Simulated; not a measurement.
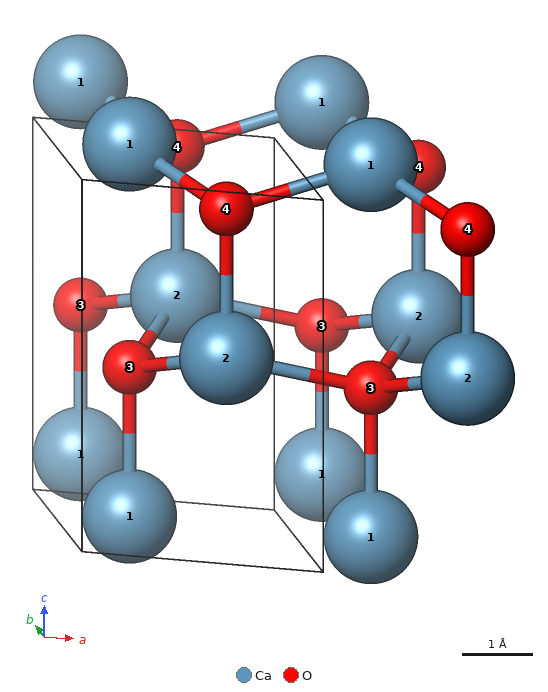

Reference structure: a symmetric starting cell of CaO (made from another compound by putting Ca in place of Mg). A ball-and-stick model of the cell of the calculation, repeated 2 × 2 × 1 with one cell outlined, seen slightly off an axis.

Theory: DFT PBE, scalar-relativistic, plane waves, PAW. Settings: plane-wave cutoff 420 eV; k-point mesh 9 × 9 × 4; occupations gaussian; smearing width 0.02 eV; no spin polarisation.

Change: All lengths are scaled by −2.3 % (volume −6.6 %), the atoms keeping their fractional coordinates. No relaxation follows. The starting cell wasn't computed here and needn't be at equilibrium, so the pressure needn't be due to the change alone.

Q: What is the effect?

A: The pressure is 21.7 GPa (not all of it need come from the change, since the unchanged cell can be under pressure at this level too). The principal stresses (compression positive) are 17.7 GPa along c and 23.7 GPa across it. The largest forces, 0.18 eV/Å, act on Ca1, Ca2, O3 and O4; on O3 it points along +c. Near-neighbour distances before and after: Ca–O 2.197 → 2.147 Å, Ca–O 2.174 → 2.124 Å. The space group stays P6_3mc (No. 186).

Drawn alike, the variant:

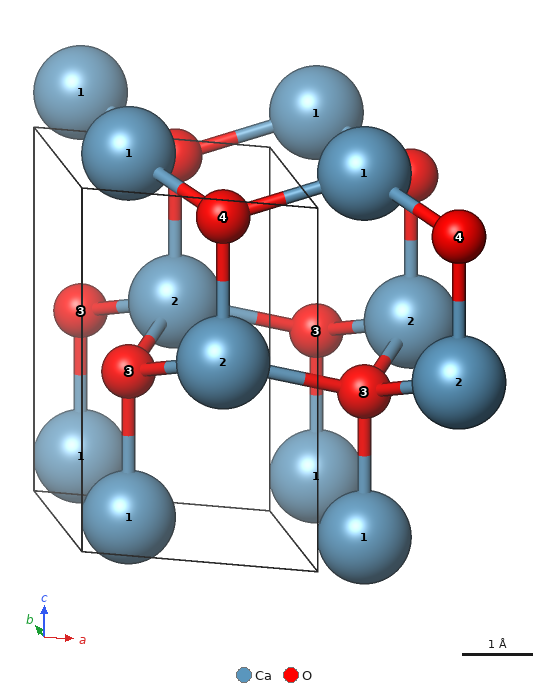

Run time: the PBE single point behind this (4 atoms in its input) took 8.2 s on one thread (processor not recorded). Command: `dft run input.yaml --threads 1 --pin off --max-ram 1331MiB --backend cpu --events-out ev --progress --plain --runs-dir out`. The program was a development build.
